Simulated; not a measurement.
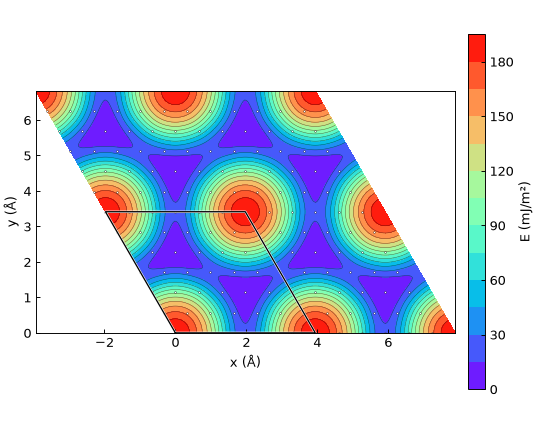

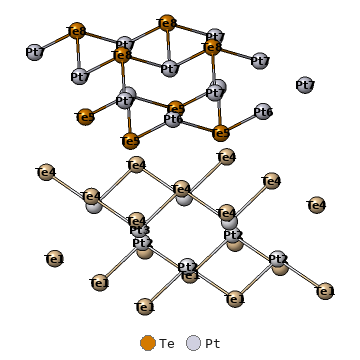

Energy landscape of a bilayer of two TePt sheets, the upper one turned by 180 degrees about the normal (8 atoms in the cell). The upper layer of a bilayer is slid over the lower one; relaxed at each slide: the heights of all atoms; the origin of the map has Te5 above Te4. Places are given modulo a cell vector. The map is drawn in real space over the plane of the slide. The grid has 6 × 6 points; 7 points were computed and 29 follow by symmetry. Energies are in mJ/m², from the lowest grid point. Theory: DFT PBE+D3(BJ), scalar-relativistic, plane waves, PAW. Settings: cutoff 420 eV, k-mesh 9×9×1, gaussian smearing 0.1 eV, no spin polarisation.

The picture shows filled contours, dots at the grid points, the outline of one cell of the 2 × 2 shown. Between grid points the surface is interpolated. The second picture is the structure at the lowest point; the lower layer is drawn fainter.

Q: Summarise what can be read from the map.

A: The lowest grid point is at (2/6, 4/6) of the cell vectors; the map holds 2 wells of about this depth. The highest grid point, (0/6, 0/6) of the cell vectors, lies 192 mJ/m² above the lowest. On the interpolated surface the easiest way out of the lowest well to a well of about the same depth near (4/6, 2/6) of the cell vectors passes a barrier of about 17 mJ/m². Facing atoms of the upper layer at the lowest point: Te above Pt of a deeper plane, the Pt behind them above Pt; at the highest: Te above Te, the Pt behind them above Pt. The relaxed distance between the facing planes is 2.85 Å at the lowest and 3.28 Å at the highest point.

Time for the 7 points that were run: 73 min on 1 thread of Arm Neoverse V1, with other jobs on the host.

PAW datasets: the set soft_1.
